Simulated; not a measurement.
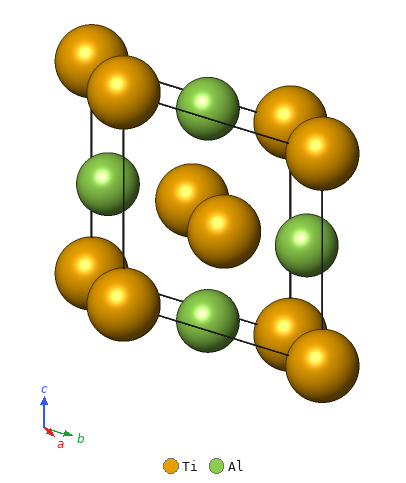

Structure drawing (spheres-only), viewed slightly off an axis. Atoms at the boundary of the unit cell (the box) are drawn once for each face, edge or corner they touch.

Q: What ratio of elements does the structure have?

A: TiAl. The cell holds 2 Ti, 2 Al, counting shared atoms by their share.

Q: Which higher symmetry does the arrangement come close to?

A: Strictly the space group is P-1 (No. 2, within 0.01 Å). It is a distorted form of a primitive tetragonal structure, space group P4/mmm (No. 123) within 0.25 Å: CuAu (L1₀) type.

The initial geometry was a structure as deposited in the Crystallography Open Database. The cell was then strained or its atoms displaced on purpose. It was run through an electronic-structure code as a DFT input.

The PBEsol single point behind this (4 atoms in its input) took 25 s of wall time on one thread of Intel Xeon Platinum 8259CL (Skylake/Cascade Lake), with a peak memory of 0.67 GiB. The host was shared, so the time is rough. The program was a development build.
